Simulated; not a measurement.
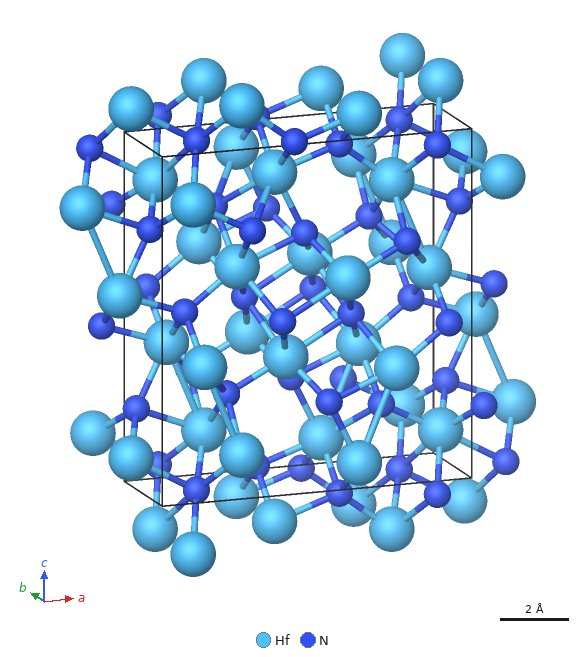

The figure gives a ball-and-stick picture of the atoms, viewed slightly off an axis. The outline marks the conventional unit cell. Neighbours across the faces are drawn wherever a bond reaches them.

Hf3N4, space group Pnma (No. 62), a = 9.796 Å, b = 3.235 Å, c = 10.687 Å, α = 90.00°, β = 90.00°, γ = 90.00°. The structure was taken from a structure listed in the Materials Project. Earlier steps of the study may have refined or changed the cell and positions. It was the input of a calculation with the program.

This one geometry was computed with an electronic-structure code (DFT, plane waves, PAW) at five levels of theory: PBE with spin-orbit coupling, PBE, r2SCAN, PBE0 and HSE06. It was relaxed beforehand with r2SCAN.

Which level gives the highest pressure at this volume, and what does that say about its equilibrium volume?

Highest: PBE with spin-orbit coupling (3.5 GPa) and PBE (3.9 GPa), which points to the largest equilibrium volume. Lowest, with the smallest volume: r2SCAN (0.0 GPa), PBE0 (0.0 GPa) and HSE06 (-0.2 GPa). Levels within 0.5 GPa of each other can't be told apart.

How does the band gap change with the level of theory?

PBE with spin-orbit coupling: a gap of 1.02 eV, direct; PBE: a gap of 1.02 eV, direct; r2SCAN: a gap of 1.37 eV, direct; HSE06: a gap of 1.93 eV, direct; PBE0: a gap of 2.63 eV, direct.

Collect the results in a table.

| level | cutoff (eV) | k-mesh of the run's cell | gap (eV) | pressure (GPa) |
| --- | --- | --- | --- | --- |
| PBE with spin-orbit coupling | 420 | 4×8×4 | 1.02 | 3.5 |
| PBE | 420 | 4×8×4 | 1.02 | 3.9 |
| r2SCAN | 500 | 4×8×4 | 1.37 | 0.0 |
| PBE0 | 420 | 2×4×2 | 2.63 | 0.0 |
| HSE06 | 420 | 2×4×2 | 1.93 | -0.2 |

Gaps are taken on the k-mesh, the band path or extra points of each run.

Timing: 5 timed runs behind this (inputs of 28 atoms) took 25 s to 4.7 min of wall time each (median 44 s), on one NVIDIA H100 GPU, with 4 threads of AMD EPYC 7R13 (Zen 3). For example: PBE band structure, 25 s; r2SCAN single point, 34 s; HSE06 single point, 3.6 min; PBE0 single point, 4.7 min. This isn't a like-for-like benchmark. The hosts were shared, so the times are rough. The program was a development build.
